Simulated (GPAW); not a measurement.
# CuAu3 (I4/mmm) in GPAW: settings compared

One crystal, CuAu3, is run at these levels: PBEsol, LDA; tasks: band structure.

Program: GPAW 26.7.0. These are calculated values, not measurements. Logs are shortened: lines on timing, memory, paths and dates and some standing lists are left out, and cuts for length are marked. The log counts tension as positive stress, the text compression.

**1. The structure**

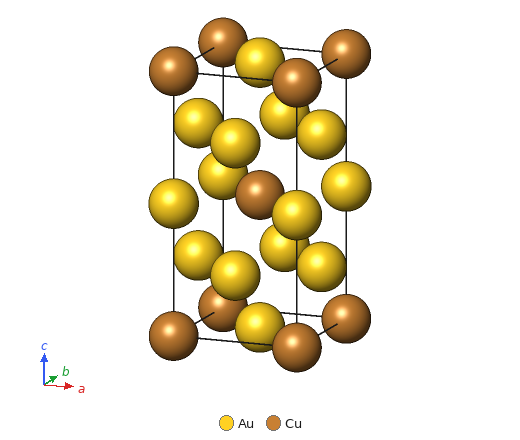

The structure, seen slightly off an axis (gold amber, copper orange).

The cell comes from a database or a generator and needn't be the stable form of this composition.

**2. Band structure, PBEsol**

run.py reads:

```python
from ase import Atoms
from ase.dft.bandgap import bandgap
from ase.io import write
from ase.units import GPa
from gpaw import GPAW, PW, setup_paths

setup_paths.insert(0, '.')

atoms = Atoms(['Au', 'Au', 'Au', 'Cu'],
              cell=[[-1.99062777, 1.99062777, 4.08209929],
                    [1.99062777, -1.99062777, 4.08209929],
                    [1.99062777, 1.99062777, -4.08209929]],
              scaled_positions=[[0.5, 0.5, 0.0],
                                [0.25, 0.75, 0.5],
                                [0.75, 0.25, 0.5],
                                [0.0, 0.0, 0.0]],
              pbc=True)

calc = GPAW(mode=PW(600),
            xc='PBEsol',
            kpts={'size': (6, 6, 6), 'gamma': True},
            occupations={'name': 'fermi-dirac', 'width': 0.05},
            nbands=42,
            convergence={'density': 1e-05, 'energy': 1e-05},
            maxiter=150,
            txt='gpaw.txt')
atoms.calc = calc
energy = atoms.get_potential_energy()
forces = atoms.get_forces()
stress = atoms.get_stress()
calc.write('gs.gpw')
write('result.traj', atoms)
print(f'Energy: {energy:.6f} eV')
print('Forces (eV/A):')
print(forces.round(4))
print('Stress (GPa):', (stress / GPa).round(3))
print('Fermi level:', round(calc.get_fermi_level(), 4), 'eV')
print(f'Gap: {bandgap(calc)[0]:.4f} eV, direct: {bandgap(calc, direct=True)[0]:.4f} eV')

path = atoms.cell.bandpath('GXYSGZS1NPY1Z,XP', npoints=60, eps=1e-4)
bs_calc = calc.fixed_density(kpts=path, symmetry='off', nbands=60,
                             convergence={'bands': 'CBM+6.0', 'eigenstates': 1e-6}, txt='bands.txt')
bs = bs_calc.band_structure()
bs.write('bs.json')
print(f'Gap on the path: {bandgap(bs_calc)[0]:.4f} eV')
```

Potentials or basis: PAW data sets generated in the run's folder for this functional, pw.

On the command line:

```
$ gpaw-setup -f PBEsol Au Cu
$ OMP_NUM_THREADS=1 python run.py
```

gpaw.txt:

```text
__  _  _
 | _ |_)|_||  |
 |__||  | ||/\| - 26.7.0

Input parameters:
  mode=PW(ecut=600.0),
  convergence={'density': 1e-05, 'energy': 1e-05},
  kpts=MonkhorstPack(size=(6, 6, 6), gamma=True),
  maxiter=150,
  nbands=42,
  occupations=Occupations(name='fermi-dirac', width=0.05),
  xc=XC(name='PBEsol')

Diagonalizing LCAO Hamiltonian
Converting LCAO to pw mode

       Au
         Au

            Au

       Cu

Atoms  # Å, Bohr magnetons
|   | symbol |         x |        y |        z |    initial magnetic moments |
|---|--------|-----------|----------|----------|-----------------------------|
| 0 |     Au |  0.000000 | 0.000000 | 4.082099 | ( 0.0000,  0.0000,  0.0000) |
| 1 |     Au |  1.990628 | 0.000000 | 2.041050 | ( 0.0000,  0.0000,  0.0000) |
| 2 |     Au | -0.000000 | 1.990628 | 2.041050 | ( 0.0000,  0.0000,  0.0000) |
| 3 |     Cu |  0.000000 | 0.000000 | 0.000000 | ( 0.0000,  0.0000,  0.0000) |

Unit cell  # Å
| periodic |         x |         y |         z |  lengths |     angles |
|----------|-----------|-----------|-----------|----------|------------|
|      yes | -1.990628 |  1.990628 |  4.082099 | 4.958703 | 132.663383 |
|      yes |  1.990628 | -1.990628 |  4.082099 | 4.958703 | 132.663383 |
|      yes |  1.990628 |  1.990628 | -4.082099 | 4.958703 |  69.183282 |

Number of symmetries: 16
Symmetry operations  # r_c * U_cc + t_c -> r_c
|    | kind |            matrix            |
|----|------|------------------------------|
|  0 |  σ   |  1, 1, 1,  0, 0,-1,  0,-1, 0 |
|  1 |  C4  |  1, 1, 1,  0, 0,-1, -1, 0, 0 |
|  2 |  E   |  1, 0, 0,  0, 1, 0,  0, 0, 1 |
|  3 |  σ   |  1, 0, 0,  0, 1, 0, -1,-1,-1 |
|  4 |  σ   |  0, 1, 0,  1, 0, 0,  0, 0, 1 |
|  5 |  C2  |  0, 1, 0,  1, 0, 0, -1,-1,-1 |
|  6 |  C2  |  0, 0, 1, -1,-1,-1,  1, 0, 0 |
|  7 |  S4  |  0, 0, 1, -1,-1,-1,  0, 1, 0 |
|  8 |  C4  |  0, 0,-1,  1, 1, 1,  0,-1, 0 |
|  9 |  σ   |  0, 0,-1,  1, 1, 1, -1, 0, 0 |
| 10 |  σ   |  0,-1, 0, -1, 0, 0,  1, 1, 1 |
| 11 |  C2  |  0,-1, 0, -1, 0, 0,  0, 0,-1 |
| 12 |  C2  | -1, 0, 0,  0,-1, 0,  1, 1, 1 |
| 13 |  i   | -1, 0, 0,  0,-1, 0,  0, 0,-1 |
| 14 |  S4  | -1,-1,-1,  0, 0, 1,  1, 0, 0 |
| 15 |  C2  | -1,-1,-1,  0, 0, 1,  0, 1, 0 |

BZ-sampling:
  Number of BZ points: 216
  Number of IBZ points: 30

  Monkhorst-Pack size: [6, 6, 6]
  Monkhorst-Pack shift: [0.08333333333333333, 0.08333333333333333, 0.08333333333333333]

K-points  # in reciprocal-cell coordinates
|     |                                coordinates |     weight |
|-----|--------------------------------------------|------------|
|   0 | (  0.00000000,   0.00000000,   0.00000000) | 0.00462963 |
|   1 | (  0.16666667,  -0.16666667,   0.00000000) | 0.01851852 |
|   2 | (  0.16666667,  -0.16666667,   0.16666667) | 0.01851852 |
|   3 | (  0.16666667,   0.00000000,   0.00000000) | 0.03703704 |
|   4 | (  0.16666667,   0.16666667,  -0.16666667) | 0.00925926 |
|   5 | (  0.33333333,  -0.33333333,   0.00000000) | 0.01851852 |
|   6 | (  0.33333333,  -0.33333333,   0.16666667) | 0.03703704 |
|   7 | (  0.33333333,  -0.33333333,   0.33333333) | 0.01851852 |
|   8 | (  0.33333333,  -0.16666667,   0.00000000) | 0.07407407 |
|   9 | (  0.33333333,  -0.16666667,   0.16666667) | 0.03703704 |
| ... |                                            |            |
|  29 | (  0.50000000,   0.50000000,   0.50000000) | 0.00462963 |

Plane wave coefficients: 2182
Cutoff: 600.0 eV

Spin-components: 1 (collinear spins)
Bands:           42
Projectors:      24
Spin-degeneracy: 2
Datatype:        complex128

Parallelization:
  kpt:    1
  domain: 1
  band:   1

Density:
  Valence electrons: 44.0
  Components: 1
  Grid points: [30 30 30]
  Charge: 0.0  # |e|

Potential:
  Grid points: [30 30 30]

species:
  Au:
    name:    Gold
    Z:       79.0
    valence: 11
    core:    68
    charge:  0.0  # [|e|]
    compensation charges:
      type: gauss
      rc: 0.42  # [Å]
      lmax: 2
    cutoffs:
      filter: 2.33  # [Å]
      core: 2.81  # [Å]
    projectors
    | kind |    occ | energy [eV] | rcut [Å] |
    |------|--------|-------------|----------|
    |   6s |  1.000 |      -5.766 |    1.323 |
    |   6p |  0.000 |      -0.708 |    1.323 |
    |   5d | 10.000 |      -6.915 |    1.323 |
    |    s |        |      21.446 |    1.323 |
    |    p |        |      26.504 |    1.323 |
    |    d |        |      20.296 |    1.323 |

    Using partial waves for Au as LCAO basis

  Cu:
    name:    Copper
    Z:       29.0
    valence: 11
    core:    18
    charge:  0.0  # [|e|]
    compensation charges:
      type: gauss
      rc: 0.33  # [Å]
      lmax: 2
    cutoffs:
      filter: 2.06  # [Å]
      core: 2.43  # [Å]
    projectors
    | kind |    occ | energy [eV] | rcut [Å] |
    |------|--------|-------------|----------|
    |   4s |  1.000 |      -4.607 |    1.164 |
    |   4p |  0.000 |      -0.637 |    1.164 |
    |   3d | 10.000 |      -5.060 |    1.058 |
    |    s |        |      22.604 |    1.164 |
    |    p |        |      26.574 |    1.164 |
    |    d |        |      22.151 |    1.058 |

    Using partial waves for Cu as LCAO basis

Reference energy: -1594351.447657  # eV

eigensolver:
  PPCG
  Converge bands: occupied
  niter=2

density mixing:
  MSR1-Mixer
  Pratt-step length: 0.05
  Maximum mixing coefficient: 0.75
  Old densities: 10
  SVD Regularization: 0.005
  Good broyden scale: 1.0
  Trust region scale: 1.0
  Backstep threshold: 4.0
  History deletion threshold: 6.0
  Fourier metric: weight=20.0, sigma=0.015

occupation numbers:
  Fermi-Dirac:
    width: 0.0500  # eV

poisson solver:
  ecut: 4800.0  # eV

xc functional:
  name: PBEsol with 2 nearest neighbor stencil

convergence criteria:
- Maximum integral of absolute [dens]ity change: 1e-05 electrons / valence electron
- Maximum [total energy] change in last 3 cyles: 1e-05 eV / valence electron
- Maximum integral of absolute [eigenst]ate change: 4e-08 eV^2 / valence electron
maximum number of iterations: 150

SCF iterations
|iter     | |      energy | eigst |  dens |
|---------|-|-------------|-------|-------|
|iter:   1| |  -17.467221 | +0.07 |       |
|iter:   2| |  -17.110802 | -2.12 | -1.04 |
|iter:   3| |  -16.698523 | -1.56 | -1.08 |
|iter:   4| |  -15.961064 | -1.93 | -1.38 |
|iter:   5| |  -15.829073 | -2.91 | -1.79 |
|iter:   6| |  -15.820506 | -3.25 | -2.06 |
|iter:   7| |  -15.809229 | -4.32 | -2.25 |
|iter:   8| |  -15.806409 | -4.56 | -2.62 |
|iter:   9| |  -15.806372 | -5.98 | -3.26 |
|iter:  10| |  -15.806359c| -6.68 | -3.68 |
|iter:  11| |  -15.806364c| -7.58c| -4.15 |
|iter:  12| |  -15.806367c| -8.28c| -4.63 |
|iter:  13| |  -15.806367c| -9.33c| -5.56c|

Converged in 13 steps
Energy contributions relative to reference atoms: (reference = -1594351.447657)

Energy contributions:
  Kinetic:         -45.613012
  Coulomb:          37.498874
  Zero:              0.525296
  External:          0.000000
  Xc:               -8.213846
  Entropy:          -0.007358
  Spinorbit:         0.000000
  ----------------------------
  Free energy:     -15.810046
  Extrapolated:    -15.806367

dipole moment: (-11.116641, -11.116641, 5.265655)  # |e|*Ang

Fermi level: 9.058
Eigenvalues  # (at kpt = [0.000, 0.000, 0.000])
| band index |      eig [eV] | occ [0-2] |
|------------|---------------|-----------|
|          0 |        -0.595 |     2.000 |
|        ... |               |           |
|         13 |         5.821 |     2.000 |
|         14 |         6.441 |     2.000 |
|         15 |         6.975 |     2.000 |
|         16 |         7.398 |     2.000 |
|         17 |         7.596 |     2.000 |
|         18 |         7.596 |     2.000 |
|         19 |         7.640 |     2.000 |
|         20 |         7.681 |     2.000 |
|         21 |         9.851 |     0.000 |
|         22 |        14.132 |     0.000 |
|         23 |        14.862 |     0.000 |
|         24 |        15.016 |     0.000 |
|         25 |        15.016 |     0.000 |
|         26 |        15.129 |     0.000 |
|         27 |        15.370 |     0.000 |
|         28 |        15.370 |     0.000 |
|        ... |               |           |
|         41 |        33.042 |     0.000 |

No gap
No difference between direct/indirect transitions

Forces  # eV/Ang
|        x |        y |        z |
|----------|----------|----------|
|  0.00000 |  0.00000 |  0.00000 |  # Au   0
| -0.00000 |  0.00000 |  0.00000 |  # Au   1
|  0.00000 | -0.00000 | -0.00000 |  # Au   2
| -0.00000 | -0.00000 | -0.00000 |  # Cu   3

Stress tensor  # eV/Ang^3
|        x |        y |        z |
|----------|----------|----------|
| 0.010337 | 0.000000 | 0.000000 |
| 0.000000 | 0.010337 | 0.000000 |
| 0.000000 | 0.000000 | 0.014769 |

# Writing to gs.gpw (mode='')
```

Run time: 3.1 min. Hardware: 1 thread of Arm Neoverse V2, shared host; peak memory 0.43 GiB.

Results:

```yaml
Free_energy: -15.8100 eV
Pressure: -1.9 GPa
Band_gap_along_the_path: none (metal or under the smearing width)
```

Stress tensor (GPa, compression positive):
```
-1.66  0.00  0.00
 0.00 -1.66  0.00
 0.00  0.00 -2.37
```

Levels at the corners of the path, in eV from the Fermi level:
| point | band 19 | band 20 | band 21 | band 22 | band 23 | band 24 | band 25 | band 26 |
| --- | --- | --- | --- | --- | --- | --- | --- | --- |
| Γ | -1.46 | -1.42 | -1.38 | 0.79 | 5.07 | 5.80 | 5.96 | 5.96 |
| X | -1.67 | -1.58 | -0.99 | -0.95 | -0.41 | 0.07 | 2.97 | 3.55 |
| Y | -1.71 | -1.70 | -1.30 | -1.23 | -0.25 | 0.16 | 4.70 | 4.96 |
| S | -2.11 | -1.92 | -1.49 | -1.10 | -0.95 | 4.83 | 5.48 | 7.43 |
| Γ | -1.46 | -1.42 | -1.38 | 0.79 | 5.07 | 5.80 | 5.96 | 5.96 |
| Z | -1.51 | -1.51 | -1.42 | -1.38 | 1.23 | 1.23 | 6.06 | 6.53 |
| S1 | -2.11 | -1.92 | -1.49 | -1.10 | -0.95 | 4.83 | 5.48 | 7.43 |
| N | -2.06 | -1.76 | -1.72 | -1.56 | 1.81 | 2.33 | 7.16 | 7.23 |
| P | -1.87 | -1.85 | -0.67 | -0.28 | -0.11 | -0.11 | 4.80 | 4.80 |
| Y1 | -1.71 | -1.70 | -1.30 | -1.23 | -0.25 | 0.16 | 4.70 | 4.96 |
| Z | -1.51 | -1.51 | -1.42 | -1.38 | 1.23 | 1.23 | 6.06 | 6.53 |
| X | -1.67 | -1.58 | -0.99 | -0.95 | -0.41 | 0.07 | 2.97 | 3.55 |
| P | -1.87 | -1.85 | -0.67 | -0.28 | -0.11 | -0.11 | 4.80 | 4.80 |

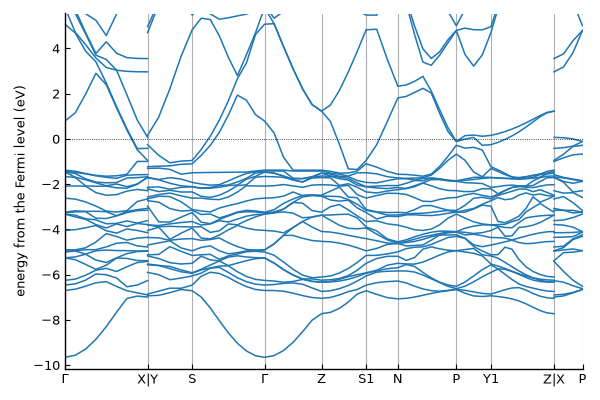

Bands along the path.

Caveat: the k mesh is coarse (spacing up to 0.37 Å⁻¹), so the values aren't converged; spin-orbit coupling is left out, which moves the levels of the heavy elements.

**3. Band structure, LDA**

run.py: that of step 2 with these lines changed.

```diff
@@ -4,5 +4,3 @@
 from ase.units import GPa
-from gpaw import GPAW, PW, setup_paths
-
-setup_paths.insert(0, '.')
+from gpaw import GPAW, PW
 
@@ -19,3 +17,3 @@
 calc = GPAW(mode=PW(600),
-            xc='PBEsol',
+            xc='LDA',
             kpts={'size': (6, 6, 6), 'gamma': True},
```

Potentials or basis: the program's PAW data sets (release 1.2.1) made for this functional, pw.

On the command line:

```
$ OMP_NUM_THREADS=1 python run.py
```

gpaw.txt:

```text
__  _  _
 | _ |_)|_||  |
 |__||  | ||/\| - 26.7.0

Input parameters:
  mode=PW(ecut=600.0),
  convergence={'density': 1e-05, 'energy': 1e-05},
  kpts=MonkhorstPack(size=(6, 6, 6), gamma=True),
  maxiter=150,
  nbands=42,
  occupations=Occupations(name='fermi-dirac', width=0.05),
  xc=XC(name='LDA')

Diagonalizing LCAO Hamiltonian
Converting LCAO to pw mode

       Au
         Au

            Au

       Cu

Atoms  # Å, Bohr magnetons
|   | symbol |         x |        y |        z |    initial magnetic moments |
|---|--------|-----------|----------|----------|-----------------------------|
| 0 |     Au |  0.000000 | 0.000000 | 4.082099 | ( 0.0000,  0.0000,  0.0000) |
| 1 |     Au |  1.990628 | 0.000000 | 2.041050 | ( 0.0000,  0.0000,  0.0000) |
| 2 |     Au | -0.000000 | 1.990628 | 2.041050 | ( 0.0000,  0.0000,  0.0000) |
| 3 |     Cu |  0.000000 | 0.000000 | 0.000000 | ( 0.0000,  0.0000,  0.0000) |

Unit cell  # Å
| periodic |         x |         y |         z |  lengths |     angles |
[... 178 lines left out ...]
Energy contributions:
  Kinetic:         -41.470300
  Coulomb:          33.829487
  Zero:              0.450341
  External:          0.000000
  Xc:              -10.574930
  Entropy:          -0.007029
  Spinorbit:         0.000000
  ----------------------------
  Free energy:     -17.772431
  Extrapolated:    -17.768916

dipole moment: (-11.142400, -11.142400, 5.267095)  # |e|*Ang

Fermi level: 8.850
Eigenvalues  # (at kpt = [0.000, 0.000, 0.000])
| band index |      eig [eV] | occ [0-2] |
|------------|---------------|-----------|
|          0 |        -0.810 |     2.000 |
|        ... |               |           |
|         13 |         5.632 |     2.000 |
|         14 |         6.244 |     2.000 |
|         15 |         6.737 |     2.000 |
|         16 |         7.177 |     2.000 |
|         17 |         7.378 |     2.000 |
|         18 |         7.378 |     2.000 |
[... 8 lines left out ...]
|         27 |        15.174 |     0.000 |
|         28 |        15.174 |     0.000 |
|        ... |               |           |
|         41 |        32.887 |     0.000 |

No gap
No difference between direct/indirect transitions

Forces  # eV/Ang
|        x |        y |        z |
|----------|----------|----------|
| -0.00000 |  0.00000 | -0.00000 |  # Au   0
| -0.00000 |  0.00000 |  0.00000 |  # Au   1
|  0.00000 | -0.00000 | -0.00000 |  # Au   2
|  0.00000 |  0.00000 |  0.00000 |  # Cu   3

Stress tensor  # eV/Ang^3
|        x |        y |        z |
|----------|----------|----------|
| 0.038928 | 0.000000 | 0.000000 |
| 0.000000 | 0.038928 | 0.000000 |
| 0.000000 | 0.000000 | 0.042835 |

# Writing to gs.gpw (mode='')
```

Run time: 3.1 min. Hardware: 1 thread of Arm Neoverse V2, shared host; peak memory 0.43 GiB.

What came out:

```yaml
Free_energy: -17.7724 eV
Pressure: -6.4 GPa
Band_gap_along_the_path: none (metal or under the smearing width)
```

Levels at the corners of the path, in eV from the Fermi level:
```tsv
point	band 18	band 19	band 20	band 21	band 22	band 23	band 24	band 25	band 26	band 27
Γ	-1.47	-1.47	-1.40	-1.40	0.81	5.03	5.74	5.97	5.97	6.00
X	-1.70	-1.69	-1.59	-0.96	-0.91	-0.43	0.08	2.93	3.51	8.34
Y	-2.15	-1.72	-1.72	-1.30	-1.22	-0.26	0.16	4.69	4.94	8.48
S	-2.14	-2.14	-1.94	-1.50	-1.11	-0.95	4.84	5.41	7.45	9.03
Γ	-1.47	-1.47	-1.40	-1.40	0.81	5.03	5.74	5.97	5.97	6.00
Z	-1.65	-1.52	-1.52	-1.40	-1.40	1.25	1.25	6.01	6.46	9.83
S1	-2.14	-2.14	-1.94	-1.50	-1.11	-0.95	4.84	5.41	7.45	9.03
N	-2.13	-2.09	-1.79	-1.71	-1.58	1.80	2.32	7.17	7.22	7.78
P	-1.90	-1.90	-1.87	-0.68	-0.28	-0.10	-0.10	4.78	4.78	5.00
Y1	-2.15	-1.72	-1.72	-1.30	-1.22	-0.26	0.16	4.69	4.94	8.48
Z	-1.65	-1.52	-1.52	-1.40	-1.40	1.25	1.25	6.01	6.46	9.83
X	-1.70	-1.69	-1.59	-0.96	-0.91	-0.43	0.08	2.93	3.51	8.34
P	-1.90	-1.90	-1.87	-0.68	-0.28	-0.10	-0.10	4.78	4.78	5.00
```

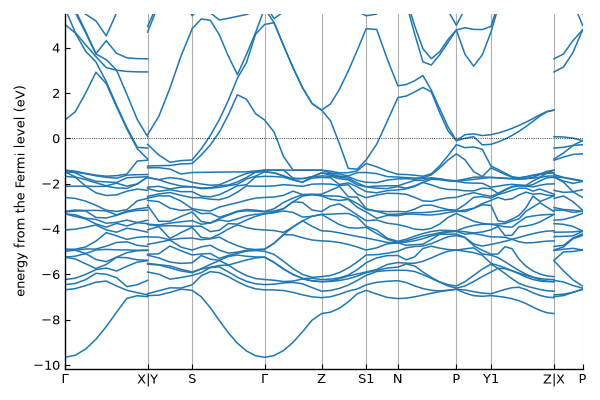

Bands along the path.

Caveat: the k mesh is coarse (spacing up to 0.37 Å⁻¹), so the values aren't converged; spin-orbit coupling is left out, which moves the levels of the heavy elements.
